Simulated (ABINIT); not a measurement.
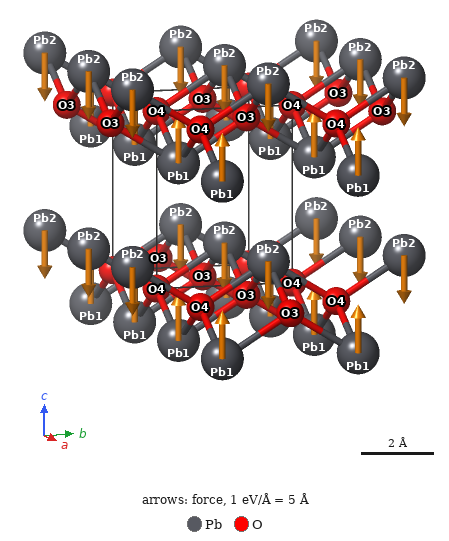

Starting geometry of solid PbO (set up in P4/nmm) with the computed forces as orange arrows. A ball-and-stick model of the cell of the calculation, repeated 2 × 1 × 1 with one cell outlined, seen slightly off an axis.

The run lets cell and atoms move.

These are results of ABINIT 10.8.3, Kohn-Sham DFT of a periodic cell, PBEsol, JTH PAW PBE v2.0, not measurements.

The input:
```
# Pseudopotentials
pp_dirpath "./"
pseudos "Pb.GGA_PBE-JTH.xml, O.GGA_PBE-JTH.xml"

# Structure
acell 3*1.0
rprim
     7.5400072373     0.0000000000     0.0000000000
     0.0000000000     7.5400072373     0.0000000000
     0.0000000000     0.0000000000     9.4675278844
ntypat 2
znucl 82 8
natom 4
typat 1 1 2 2
xred
     0.5000000000     0.0000000000     0.7600000000
     0.0000000000     0.5000000000     0.2400000000
     0.5000000000     0.5000000000     0.0000000000
     0.0000000000     0.0000000000     0.0000000000
chkprim 0
chksymtnons 0
tolsym 1.0e-6

# Plane-wave basis
ecut 625.861884 eV
pawecutdg 45.0
pawxcdev 0

# k points
kptopt 1
ngkpt 5 5 4
nshiftk 1
shiftk 0.0 0.0 0.0

# Exchange and correlation
ixc -116133

# Bands and occupations
nband 24
occopt 3
tsmear 0.05 eV

# SCF cycle
nstep 100
tolvrs 1.0e-9

# Output
iomode 3
prtwf 0
prtden 0
prteig 0
prtebands 0
enunit 2

# Relaxation
ionmov 2
ntime 60
tolmxf 0.0005
optcell 2
dilatmx 1.08
ecutsm 0.5
```

Command:
```bash
abinit run.abi > log 2>&1
```

Is this structure relaxed? If not, where do the atoms go?

It isn't relaxed: the largest force vector, on Pb atoms, is 0.27 eV/Å. The atoms end up moving mostly along the starting forces (cosine between the two patterns 1.00). The largest moves relative to the cell, 0.036 Å, are those of Pb1 and Pb2. Pb2 goes along −c. O stays in place. The volume changes by +1.9 %, with a = b 3.990 → 3.992 Å (+0.1 %), c 5.010 → 5.099 Å (+1.8 %). Among the contacts that change: Pb1–O3 2.329 → 2.323 Å. The space group stays P4/nmm (No. 129). The energy falls by 6.0 meV per cell of the calculation in 10 geometry steps. Largest force component: 0.27 eV/Å at the start, 0.018 eV/Å at the end. The pressure goes from −0.62 to −0.12 GPa. The run took 11 min on 1 thread of Arm Neoverse V2, with other jobs on the host, peak memory 0.18 GiB.

Limits of the set-up: without a dispersion correction the spacing of layers or molecules that only dispersion holds together is unreliable.
